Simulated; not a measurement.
# Run report: SnO, molecular dynamics (part 1 of 3)

- system: SnO (Pmn2₁, 16 atoms in the cell)
- method: DFT PBE+D3(BJ), scalar-relativistic, plane waves, PAW, no spin polarisation

The structure derives from a Materials Project entry. Some settings of this run were made unusual or wrong on purpose.

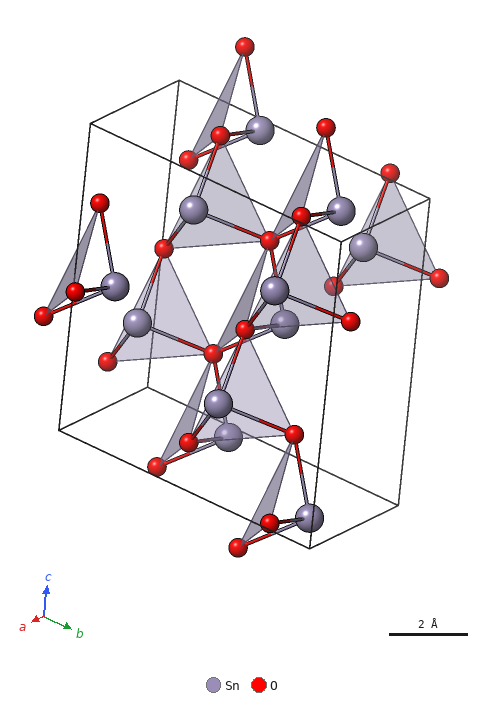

*The starting structure (polyhedral view of the cell of the calculation, seen slightly off an axis; polyhedra are completed across the faces of the cell).*

**Input**
```yaml
crystal:
  lattice:
    - [0.0, -5.7487718259, 4.2775286081]
    - [0.0, 5.7487718259, 4.2775286081]
    - [-6.7983097312, 0.0, -4.2775286081]
  atoms:
    - { symbol: Sn, position: [0.3906175, 0.6225265, 0.5] }
    - { symbol: Sn, position: [0.8906175, 0.1225265, 0.5] }
    - { symbol: Sn, position: [0.1406175, 0.3725265, 0.0] }
    - { symbol: Sn, position: [0.6406175, 0.8725265, 0.0] }
    - { symbol: Sn, position: [0.7475265, 0.5156175, 0.25] }
    - { symbol: Sn, position: [0.2475265, 0.0156175, 0.25] }
    - { symbol: Sn, position: [0.4975265, 0.2656175, 0.75] }
    - { symbol: Sn, position: [0.9975265, 0.7656175, 0.75] }
    - { symbol: O, position: [0.1728035, 0.0640535, 0.5] }
    - { symbol: O, position: [0.6728035, 0.5640535, 0.5] }
    - { symbol: O, position: [0.9228035, 0.8140535, 0.0] }
    - { symbol: O, position: [0.4228035, 0.3140535, 0.0] }
    - { symbol: O, position: [0.1890535, 0.2978035, 0.25] }
    - { symbol: O, position: [0.6890535, 0.7978035, 0.25] }
    - { symbol: O, position: [0.9390535, 0.0478035, 0.75] }
    - { symbol: O, position: [0.4390535, 0.5478035, 0.75] }
basis:
  ecutwfc: 420
kpoints:
  mp_grid: { grid: [2, 2, 2], shift: [0.5, 0.5, 0.5] }
hamiltonian:
  xc: pbe
  dispersion: d3bj
scf:
  occupations: { method: fermi_dirac, width: 0.1034 }
  lower_state_search: "off"
  convergence: { dr2_threshold: 1.0e-07 }
output:
  forces: true
  stress: true
md:
  timestep: 8.0
  n_steps: 30
  ensemble: nve
  temperature: 1200.0
  initial_velocities: maxwell_boltzmann
  seed: 7718
```

Run on 4 threads of Arm Neoverse N1, 54 GiB of memory available, shared host.

Run as:
```bash
dft run input.yaml --threads 4 --pin off --max-ram 5120MiB --backend cpu --events-out ev --progress --plain --runs-dir out
```

**Output**
```
Warning: md: disabling space-group detection — thermal motion breaks the input geometry's symmetry, so no spatial operation reduces the k-mesh or symmetrises the density; time reversal is kept, so that k and −k are solved as one point where they differ and the mesh holds both, and exact exchange and, on two spinor components, a DFT+U term hold to it where the run has them: on two components no moment then forms, and a state that bears one, which a typed moment (crystal.atoms[].spin; refused beside efield: under a hybrid functional) reaches, can lie lower, under hf by electronvolts; crystal.symmetry.detect: false (a key that needs symmetry detection or time reversal refuses this as the deck is read) with time_reversal: false beside it drops time reversal too
Warning: output.stress: scf.convergence.dr2_threshold = 1e-7 eV (the SCF's general default) is looser than the 1.6e-9 eV advised for a printed stress (1e-10 eV for each atom of the cell: 16). What an SCF threshold leaves in a stress goes as its square root, and in the free energy as the threshold itself, and one threshold admits the most on a small cell: of the crystals measured, under no hybrid functional and no lock of the moments, on runs that ended without the residual-converged pass, on stresses that held no estimate of that error, the worst erred by over 100 MPa in a component at 1e-7 eV an atom and by under 5 at 1e-10. Set scf.convergence.dr2_threshold to 1.6e-9 eV or tighter. The threshold is an SCF's pass mark: one that does not reach it within its budget of iterations ends unconverged, or closes short of it on a stop that the run arms, and scf.convergence.dr2_threshold's page says what that costs each kind of run
Engine: dft, aarch64-unknown-linux-gnu
Pseudopotentials: kind: paw
Pseudopotential: Sn, paw, valence charge 14, recommended cutoff 420 eV (normal), Sn.paw
Pseudopotential: O, paw, valence charge 6, recommended cutoff 420 eV (normal), O.paw
Functional definition: PBE
  parameter kappa = 0.804
  parameter beta = 0.06672455060314922
  exchange = pbe_x(kappa = kappa, mu = beta*pi^2/3)
  correlation = pbe_c(beta = beta)
Crystal: 16 atoms, lattice volume = 334.348 Å³
Basis set: ecut = 420 eV, 6511 PW (Γ), exchange–correlation on 96×96×108 points (8 copies of the dense FFT grid, shifted against one another)
Bands: 96, of which v1, the nominal top of the filled ones, is band 80 counted from 1 (79 counted from 0)
Symmetry: 1 space group operations
k-points: 4 of 8 (time reversal used)
Non-local potential: Sn, projectors of the file, l = 0: 2, l = 1: 2, l = 2: 2, l = 3: 2
Non-local potential: O, projectors of the file, l = 0: 2, l = 1: 2, l = 2: 1
PAW form: soft (Blöchl's): semilocal exchange-correlation on the pseudo side does not see the compensation charge
PAW one-centre angular grid: Sn, 590 points (default); XC on 64 Gauss nodes
PAW one-centre angular grid: O, 110 points (default); XC on 64 Gauss nodes
Initial density: superposition of atomic densities (neutral atoms: chi_scale 0, normalization atom), corrected by the library's trained network
Initial wavefunctions: pseudopotential atomic-orbital guess
Functional: x = pbe(κ = 0.804, μ = 0.2195149727645171), c = pbe(β = 0.06672455060314922)
SCF iter   1: F=—  HF=-52735.652086 eV  |F-HF|=—  |Δ(HF+E_count)|=         —  Δρ=2.01e-3  dr2=2.26e-2  ethr=1.77e-3  ⟨swp⟩=6.0  Hψ=1465  notcnv=0
preconditioner: auto → Resta (q_TF=auto, 2.413 Å⁻¹)  ε∞=3.2  [insulator: Δε(μ)=2.369 eV  Ē_g=17.468 eV  σ=0.103 eV  W_gap=1.00  n_scr=82 (ndim 8)  ℏωp=25.7 eV  f_vac=0.018  D(μ)=0.00/eV (n_scr^D=0)  ε∞_Penn≈3.2]
SCF iter   2: F=—  HF=-52735.654148 eV  |F-HF|=—  |Δ(HF+E_count)|=   2.06e-3  Δρ=1.36e-3  dr2=5.34e-3  ethr=1.42e-5  ⟨swp⟩=2.0  Hψ=604  notcnv=0
SCF iter   3: F=—  HF=-52735.654169 eV  |F-HF|=—  |Δ(HF+E_count)|=   2.06e-5  Δρ=5.51e-4  dr2=1.33e-3  ethr=3.34e-6  ⟨swp⟩=2.0  Hψ=501  notcnv=0
SCF iter   4: F=—  HF=-52735.654595 eV  |F-HF|=—  |Δ(HF+E_count)|=   4.27e-4  Δρ=2.48e-4  dr2=3.84e-4  ethr=8.34e-7  ⟨swp⟩=2.5  Hψ=447  notcnv=0
SCF iter   5: F=—  HF=-52735.654718 eV  |F-HF|=—  |Δ(HF+E_count)|=   1.22e-4  Δρ=6.70e-5  dr2=3.01e-5  ethr=2.40e-7  ⟨swp⟩=2.0  Hψ=502  notcnv=0
SCF iter   6: F=—  HF=-52735.654731 eV  |F-HF|=—  |Δ(HF+E_count)|=   1.32e-5  Δρ=1.51e-5  dr2=9.77e-7  ethr=1.88e-8  ⟨swp⟩=2.0  Hψ=522  notcnv=0
SCF iter   7: F=—  HF=-52735.654732 eV  |F-HF|=—  |Δ(HF+E_count)|=   8.96e-7  Δρ=1.86e-5  dr2=1.13e-6  ethr=6.11e-10  ⟨swp⟩=3.5  Hψ=784  notcnv=0
SCF iter   8: F=-52735.654732 eV  HF=-52735.654732 eV  |F-HF|=5.17e-9  |Δ(HF+E_count)|=   1.79e-7  Δρ=2.35e-6  dr2=1.97e-8  ethr=6.25e-11  ⟨swp⟩=4.0  Hψ=1463  notcnv=0
SCF 1 converged in 8 iterations: F = -52735.654732 eV  dr2 = 1.97e-8
  greatest PAW one-centre occupation: 0.993 electrons in one spin orbital (limit 2), on the Sn atom at site 7 (counted from 0), in its partial waves of l = 2
md step     0: t =     0.00 fs  T =  1200.0 K  F+E_penalty+E_count = -52735.65473152 eV  E_kin = 2.326680 eV  conserved = -52733.32805154 eV  P_inst = -3.1978 GPa  (8 SCF iters)
Initial density: handed on by an earlier stage of this run
Initial wavefunctions: those handed on with the density
iter 1 solved again at ethr=1.18e-4 eV; its pass at ethr=3.10e-3 eV (dr2=1.88e-1 eV) is discarded
SCF iter   1: F=—  HF=-52735.406525 eV  |F-HF|=—  |Δ(HF+E_count)|=         —  Δρ=9.82e-3  dr2=1.88e-1  ethr=1.18e-4  ⟨swp⟩=1.0  Hψ=2482  notcnv=0
preconditioner: auto → Resta (q_TF=auto, 2.413 Å⁻¹)  ε∞=3.2  [insulator: Δε(μ)=2.321 eV  Ē_g=17.457 eV  σ=0.103 eV  W_gap=1.00  n_scr=82 (ndim 8)  ℏωp=25.7 eV  f_vac=0.016  D(μ)=0.00/eV (n_scr^D=0)  ε∞_Penn≈3.2]
SCF iter   2: F=—  HF=-52735.382429 eV  |F-HF|=—  |Δ(HF+E_count)|=   2.41e-2  Δρ=4.97e-3  dr2=4.19e-2  ethr=1.17e-4  ⟨swp⟩=3.0  Hψ=710  notcnv=0
SCF iter   3: F=—  HF=-52735.384468 eV  |F-HF|=—  |Δ(HF+E_count)|=   2.04e-3  Δρ=3.06e-3  dr2=2.97e-2  ethr=2.62e-5  ⟨swp⟩=2.0  Hψ=544  notcnv=0
SCF iter   4: F=—  HF=-52735.379697 eV  |F-HF|=—  |Δ(HF+E_count)|=   4.77e-3  Δρ=5.61e-4  dr2=1.10e-3  ethr=1.86e-5  ⟨swp⟩=2.0  Hψ=483  notcnv=0
SCF iter   5: F=—  HF=-52735.379765 eV  |F-HF|=—  |Δ(HF+E_count)|=   6.81e-5  Δρ=1.51e-4  dr2=6.53e-5  ethr=6.87e-7  ⟨swp⟩=2.0  Hψ=503  notcnv=0
SCF iter   6: F=—  HF=-52735.379826 eV  |F-HF|=—  |Δ(HF+E_count)|=   6.02e-5  Δρ=1.07e-4  dr2=3.71e-5  ethr=4.08e-8  ⟨swp⟩=2.0  Hψ=544  notcnv=0
SCF iter   7: F=—  HF=-52735.379822 eV  |F-HF|=—  |Δ(HF+E_count)|=   3.28e-6  Δρ=3.22e-5  dr2=3.06e-6  ethr=2.32e-8  ⟨swp⟩=2.0  Hψ=526  notcnv=0
SCF iter   8: F=—  HF=-52735.379824 eV  |F-HF|=—  |Δ(HF+E_count)|=   1.71e-6  Δρ=9.97e-6  dr2=3.38e-7  ethr=1.91e-9  ⟨swp⟩=2.0  Hψ=514  notcnv=0
SCF iter   9: F=-52735.379824 eV  HF=-52735.379824 eV  |F-HF|=3.25e-8  |Δ(HF+E_count)|=   1.20e-7  Δρ=5.21e-6  dr2=8.67e-8  ethr=6.25e-11  ⟨swp⟩=5.0  Hψ=1320  notcnv=0
SCF 2 converged in 9 iterations: F = -52735.379824 eV  dr2 = 8.67e-8
  greatest PAW one-centre occupation: 0.993 electrons in one spin orbital (limit 2), on the Sn atom at site 4 (counted from 0), in its partial waves of l = 2
md step     1: t =     8.00 fs  T =  1070.1 K  F+E_penalty+E_count = -52735.37982403 eV  E_kin = 2.074843 eV  conserved = -52733.30498132 eV  P_inst = -2.9381 GPa  (9 SCF iters, 3 dispersion substeps)
[... from here on the SCF iterations and repeated set-up lines of each step are left out, up to the last step ...]
SCF 3 converged in 9 iterations: F = -52734.842623 eV  dr2 = 3.51e-8
md step     2: t =    16.00 fs  T =   804.9 K  F+E_penalty+E_count = -52734.84262281 eV  E_kin = 1.560668 eV  conserved = -52733.28195439 eV  P_inst = -2.1803 GPa  (9 SCF iters, 3 dispersion substeps)
SCF 4 converged in 9 iterations: F = -52734.397412 eV  dr2 = 2.12e-8
md step     3: t =    24.00 fs  T =   581.6 K  F+E_penalty+E_count = -52734.39741239 eV  E_kin = 1.127713 eV  conserved = -52733.26969928 eV  P_inst = -1.6018 GPa  (9 SCF iters, 3 dispersion substeps)
SCF 5 converged in 9 iterations: F = -52734.230327 eV  dr2 = 2.22e-8
md step     4: t =    32.00 fs  T =   492.4 K  F+E_penalty+E_count = -52734.23032718 eV  E_kin = 0.954801 eV  conserved = -52733.27552580 eV  P_inst = -1.5416 GPa  (9 SCF iters, 3 dispersion substeps)
SCF 6 converged in 9 iterations: F = -52734.263262 eV  dr2 = 6.92e-8
md step     5: t =    40.00 fs  T =   503.6 K  F+E_penalty+E_count = -52734.26326181 eV  E_kin = 0.976471 eV  conserved = -52733.28679080 eV  P_inst = -1.8464 GPa  (9 SCF iters, 3 dispersion substeps)
SCF 7 converged in 9 iterations: F = -52734.331028 eV  dr2 = 1.86e-8
md step     6: t =    48.00 fs  T =   535.0 K  F+E_penalty+E_count = -52734.33102821 eV  E_kin = 1.037244 eV  conserved = -52733.29378390 eV  P_inst = -2.1298 GPa  (9 SCF iters, 3 dispersion substeps)
SCF 8 converged in 9 iterations: F = -52734.317668 eV  dr2 = 1.53e-8
md step     7: t =    56.00 fs  T =   522.1 K  F+E_penalty+E_count = -52734.31766783 eV  E_kin = 1.012246 eV  conserved = -52733.30542179 eV  P_inst = -2.0412 GPa  (9 SCF iters, 3 dispersion substeps)
SCF 9 converged in 8 iterations: F = -52734.088047 eV  dr2 = 9.12e-8
md step     8: t =    64.00 fs  T =   404.2 K  F+E_penalty+E_count = -52734.08804704 eV  E_kin = 0.783739 eV  conserved = -52733.30430846 eV  P_inst = -1.3359 GPa  (8 SCF iters, 3 dispersion substeps)
SCF 10 converged in 8 iterations: F = -52733.751943 eV  dr2 = 9.74e-8
md step     9: t =    72.00 fs  T =   250.6 K  F+E_penalty+E_count = -52733.75194307 eV  E_kin = 0.485818 eV  conserved = -52733.26612526 eV  P_inst = -0.3569 GPa  (8 SCF iters, 3 dispersion substeps)
SCF 11 converged in 9 iterations: F = -52733.872350 eV  dr2 = 4.05e-8
md step    10: t =    80.00 fs  T =   308.6 K  F+E_penalty+E_count = -52733.87234994 eV  E_kin = 0.598368 eV  conserved = -52733.27398225 eV  P_inst = -0.1243 GPa  (9 SCF iters, 3 dispersion substeps)
SCF 12 converged in 9 iterations: F = -52734.333871 eV  dr2 = 3.92e-8
md step    11: t =    88.00 fs  T =   524.2 K  F+E_penalty+E_count = -52734.33387057 eV  E_kin = 1.016318 eV  conserved = -52733.31755290 eV  P_inst = -0.4481 GPa  (9 SCF iters, 3 dispersion substeps)
SCF 13 converged in 9 iterations: F = -52734.500020 eV  dr2 = 5.74e-8
md step    12: t =    96.00 fs  T =   612.8 K  F+E_penalty+E_count = -52734.50002018 eV  E_kin = 1.188234 eV  conserved = -52733.31178584 eV  P_inst = -0.3097 GPa  (9 SCF iters, 3 dispersion substeps)
SCF 14 converged in 9 iterations: F = -52734.381812 eV  dr2 = 4.38e-8
md step    13: t =   104.00 fs  T =   559.9 K  F+E_penalty+E_count = -52734.38181246 eV  E_kin = 1.085609 eV  conserved = -52733.29620301 eV  P_inst = 0.2728 GPa  (9 SCF iters, 3 dispersion substeps)
SCF 15 converged in 9 iterations: F = -52734.246049 eV  dr2 = 3.84e-8
md step    14: t =   112.00 fs  T =   503.3 K  F+E_penalty+E_count = -52734.24604900 eV  E_kin = 0.975932 eV  conserved = -52733.27011716 eV  P_inst = 0.8371 GPa  (9 SCF iters, 3 dispersion substeps)
SCF 16 converged in 9 iterations: F = -52734.452407 eV  dr2 = 9.77e-8
md step    15: t =   120.00 fs  T =   599.6 K  F+E_penalty+E_count = -52734.45240739 eV  E_kin = 1.162640 eV  conserved = -52733.28976691 eV  P_inst = 0.8148 GPa  (9 SCF iters, 3 dispersion substeps)
SCF 17 converged in 9 iterations: F = -52734.762278 eV  dr2 = 1.07e-8
md step    16: t =   128.00 fs  T =   747.8 K  F+E_penalty+E_count = -52734.76227769 eV  E_kin = 1.449922 eV  conserved = -52733.31235555 eV  P_inst = 0.4095 GPa  (9 SCF iters, 3 dispersion substeps)
SCF 18 converged in 9 iterations: F = -52734.839251 eV  dr2 = 3.75e-8
md step    17: t =   136.00 fs  T =   796.7 K  F+E_penalty+E_count = -52734.83925126 eV  E_kin = 1.544674 eV  conserved = -52733.29457689 eV  P_inst = -0.0048 GPa  (9 SCF iters, 3 dispersion substeps)
SCF 19 converged in 9 iterations: F = -52734.857197 eV  dr2 = 1.10e-8
md step    18: t =   144.00 fs  T =   803.5 K  F+E_penalty+E_count = -52734.85719694 eV  E_kin = 1.557899 eV  conserved = -52733.29929835 eV  P_inst = -0.5384 GPa  (9 SCF iters, 3 dispersion substeps)
SCF 20 converged in 9 iterations: F = -52734.780607 eV  dr2 = 9.91e-8
md step    19: t =   152.00 fs  T =   760.7 K  F+E_penalty+E_count = -52734.78060662 eV  E_kin = 1.474959 eV  conserved = -52733.30564779 eV  P_inst = -0.9484 GPa  (9 SCF iters, 3 dispersion substeps)
SCF 21 converged in 9 iterations: F = -52734.561793 eV  dr2 = 3.74e-8
md step    20: t =   160.00 fs  T =   657.8 K  F+E_penalty+E_count = -52734.56179326 eV  E_kin = 1.275485 eV  conserved = -52733.28630833 eV  P_inst = -1.0779 GPa  (9 SCF iters, 3 dispersion substeps)
SCF 22 converged in 9 iterations: F = -52734.495190 eV  dr2 = 2.10e-8
md step    21: t =   168.00 fs  T =   629.0 K  F+E_penalty+E_count = -52734.49519013 eV  E_kin = 1.219586 eV  conserved = -52733.27560438 eV  P_inst = -1.3548 GPa  (9 SCF iters, 3 dispersion substeps)
SCF 23 converged in 10 iterations: F = -52734.683278 eV  dr2 = 1.86e-8
md step    22: t =   176.00 fs  T =   707.5 K  F+E_penalty+E_count = -52734.68327823 eV  E_kin = 1.371743 eV  conserved = -52733.31153566 eV  P_inst = -1.9968 GPa  (10 SCF iters, 3 dispersion substeps)
SCF 24 converged in 9 iterations: F = -52734.664865 eV  dr2 = 2.45e-8
md step    23: t =   184.00 fs  T =   700.7 K  F+E_penalty+E_count = -52734.66486501 eV  E_kin = 1.358591 eV  conserved = -52733.30627383 eV  P_inst = -2.4190 GPa  (9 SCF iters, 3 dispersion substeps)
SCF 25 converged in 8 iterations: F = -52734.464847 eV  dr2 = 8.80e-8
md step    24: t =   192.00 fs  T =   610.3 K  F+E_penalty+E_count = -52734.46484680 eV  E_kin = 1.183357 eV  conserved = -52733.28149000 eV  P_inst = -2.5574 GPa  (8 SCF iters, 3 dispersion substeps)
SCF 26 converged in 9 iterations: F = -52734.402510 eV  dr2 = 8.02e-8
md step    25: t =   200.00 fs  T =   576.0 K  F+E_penalty+E_count = -52734.40251048 eV  E_kin = 1.116759 eV  conserved = -52733.28575166 eV  P_inst = -2.7019 GPa  (9 SCF iters, 3 dispersion substeps)
SCF 27 converged in 9 iterations: F = -52734.452148 eV  dr2 = 3.24e-8
md step    26: t =   208.00 fs  T =   599.2 K  F+E_penalty+E_count = -52734.45214819 eV  E_kin = 1.161857 eV  conserved = -52733.29029106 eV  P_inst = -2.6811 GPa  (9 SCF iters, 3 dispersion substeps)
SCF 28 converged in 8 iterations: F = -52734.521874 eV  dr2 = 7.65e-8
md step    27: t =   216.00 fs  T =   631.2 K  F+E_penalty+E_count = -52734.52187385 eV  E_kin = 1.223870 eV  conserved = -52733.29800347 eV  P_inst = -2.2547 GPa  (8 SCF iters, 3 dispersion substeps)
SCF 29 converged in 8 iterations: F = -52734.521546 eV  dr2 = 5.32e-8
md step    28: t =   224.00 fs  T =   633.5 K  F+E_penalty+E_count = -52734.52154584 eV  E_kin = 1.228258 eV  conserved = -52733.29328815 eV  P_inst = -1.3623 GPa  (8 SCF iters, 3 dispersion substeps)
SCF 30 converged in 9 iterations: F = -52734.542319 eV  dr2 = 2.71e-8
md step    29: t =   232.00 fs  T =   648.9 K  F+E_penalty+E_count = -52734.54231891 eV  E_kin = 1.258210 eV  conserved = -52733.28410856 eV  P_inst = -0.4241 GPa  (9 SCF iters, 3 dispersion substeps)
iter 1 solved again at ethr=6.10e-5 eV; its pass at ethr=3.10e-3 eV (dr2=9.76e-2 eV) is discarded
SCF iter   1: F=—  HF=-52734.667213 eV  |F-HF|=—  |Δ(HF+E_count)|=         —  Δρ=7.88e-3  dr2=9.67e-2  ethr=6.10e-5  ⟨swp⟩=1.2  Hψ=2265  notcnv=0
preconditioner: auto → Resta (q_TF=auto, 2.413 Å⁻¹)  ε∞=3.1  [insulator: Δε(μ)=1.992 eV  Ē_g=17.566 eV  σ=0.103 eV  W_gap=1.00  n_scr=82 (ndim 8)  ℏωp=25.7 eV  f_vac=0.041  D(μ)=0.00/eV (n_scr^D=0)  ε∞_Penn≈3.1]
SCF iter   2: F=—  HF=-52734.655112 eV  |F-HF|=—  |Δ(HF+E_count)|=   1.21e-2  Δρ=3.87e-3  dr2=2.33e-2  ethr=6.04e-5  ⟨swp⟩=2.0  Hψ=704  notcnv=0
SCF iter   3: F=—  HF=-52734.656402 eV  |F-HF|=—  |Δ(HF+E_count)|=   1.29e-3  Δρ=2.21e-3  dr2=1.57e-2  ethr=1.46e-5  ⟨swp⟩=2.0  Hψ=532  notcnv=0
SCF iter   4: F=—  HF=-52734.653823 eV  |F-HF|=—  |Δ(HF+E_count)|=   2.58e-3  Δρ=4.22e-4  dr2=6.02e-4  ethr=9.83e-6  ⟨swp⟩=2.0  Hψ=520  notcnv=0
SCF iter   5: F=—  HF=-52734.653890 eV  |F-HF|=—  |Δ(HF+E_count)|=   6.64e-5  Δρ=1.89e-4  dr2=1.13e-4  ethr=3.76e-7  ⟨swp⟩=2.0  Hψ=520  notcnv=0
SCF iter   6: F=—  HF=-52734.653881 eV  |F-HF|=—  |Δ(HF+E_count)|=   8.13e-6  Δρ=9.99e-5  dr2=3.07e-5  ethr=7.06e-8  ⟨swp⟩=2.0  Hψ=530  notcnv=0
SCF iter   7: F=—  HF=-52734.653922 eV  |F-HF|=—  |Δ(HF+E_count)|=   4.01e-5  Δρ=3.11e-5  dr2=3.13e-6  ethr=1.92e-8  ⟨swp⟩=2.0  Hψ=476  notcnv=0
SCF iter   8: F=—  HF=-52734.653924 eV  |F-HF|=—  |Δ(HF+E_count)|=   2.13e-6  Δρ=2.23e-5  dr2=1.68e-6  ethr=1.95e-9  ⟨swp⟩=2.0  Hψ=544  notcnv=0
SCF iter   9: F=-52734.653924 eV  HF=-52734.653924 eV  |F-HF|=7.17e-8  |Δ(HF+E_count)|=   7.81e-8  Δρ=4.16e-6  dr2=4.79e-8  ethr=6.25e-11  ⟨swp⟩=4.0  Hψ=1474  notcnv=0
SCF 31 converged in 9 iterations: F = -52734.653924 eV  dr2 = 4.79e-8
md step    30: t =   240.00 fs  T =   687.0 K  F+E_penalty+E_count = -52734.65392380 eV  E_kin = 1.332106 eV  conserved = -52733.32181812 eV  P_inst = 0.1060 GPa  (9 SCF iters, 3 dispersion substeps)
```

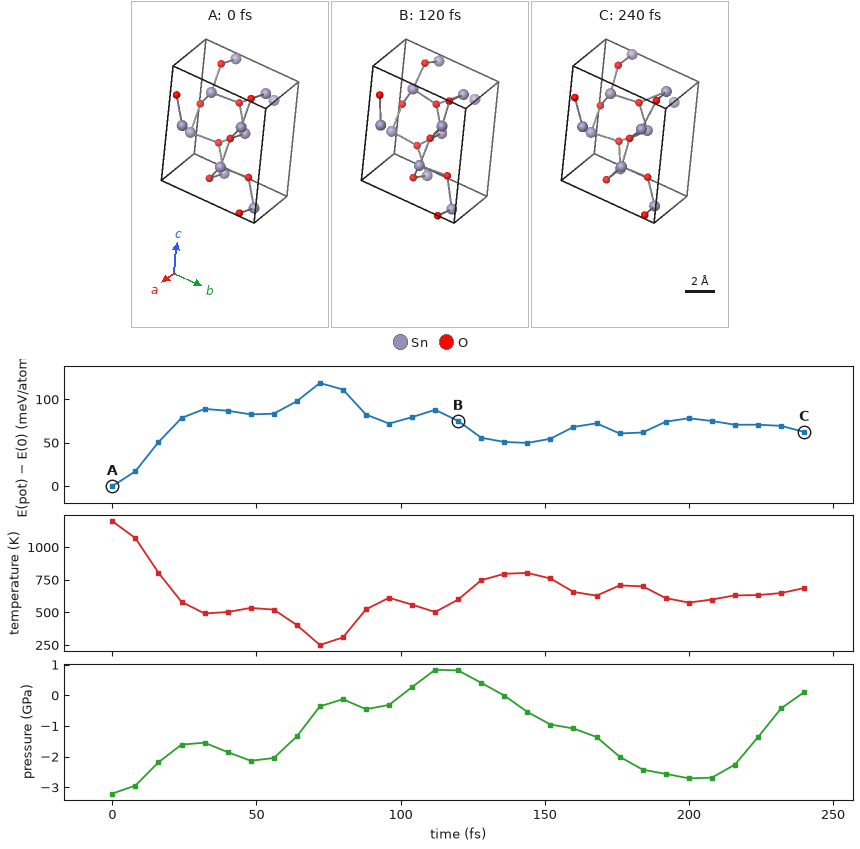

*Frames of the molecular dynamics (ball-and-stick, simulation cell, seen slightly off an axis) above the curves, on which the letters mark them.*

The trajectory kept here has 31 frames over 240 fs. The temperature starts at 1200 K, ranges from 251 to 1200 K and averages 674 K over the second half. The potential energy ends 62.6 meV/atom above its first value. The conserved quantity stays within 3.9 meV/atom. With the common drift removed, the root-mean-square displacement is 0.21 Å, and Sn3 has moved furthest (0.40 Å).

The PBE+D3(BJ) dynamics run behind this (16 atoms in its input) took 4.1 min of wall time on 4 threads of Arm Neoverse N1. The machine was shared, and the program was a development build.
